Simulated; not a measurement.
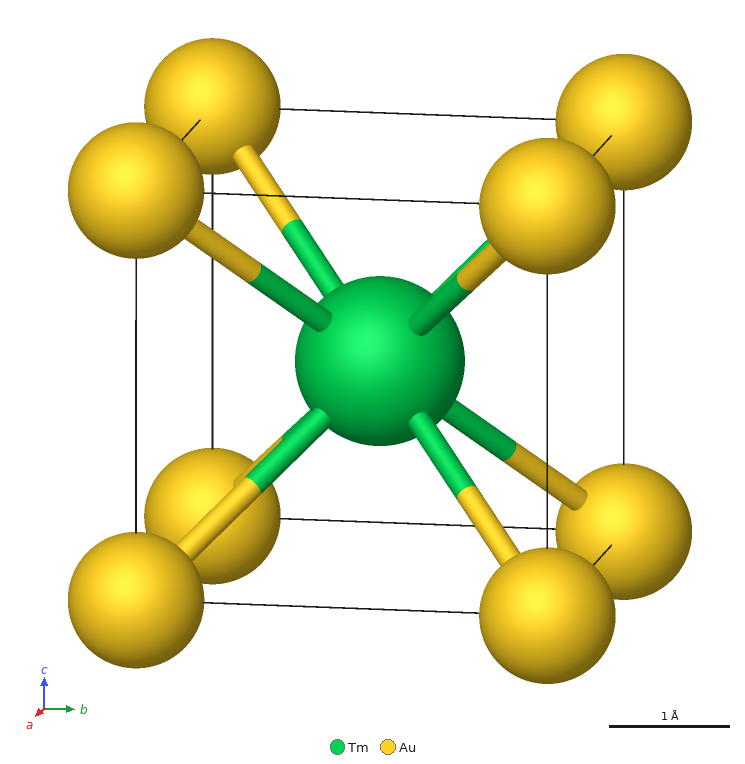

Structure drawing (ball-and-stick), viewed slightly off an axis. One conventional unit cell is framed, with atoms on its boundary repeated.

Edges and angles: a = 3.52 Å, b = 3.52 Å, c = 3.52 Å, α = 90.00°, β = 90.00°, γ = 90.00°.

Treated as bonds: Au–Tm up to 3.41 Å (cut-off distances).

Which compound is drawn?

TmAu. The cell holds 1 Tm, 1 Au, counting shared atoms by their share.

What is the Hermann-Mauguin symbol of the space group?

Pm-3m (No. 221), with Tm on 1b and Au on 1a.

Structure type?

Caesium chloride (CsCl, B2) type.

Give the coordination environment of Tm.

Each Tm has eight Au in a cubic arrangement at about 3.0 Å.

Starting structure: a structure as deposited in the Crystallography Open Database. Earlier steps of the study may have refined or changed the cell and positions. It was the input of a calculation with the program.

Time and hardware: the run behind this (2 atoms in its input) took 5.7 s of wall time on 2 threads (processor not recorded). The program was a development build.
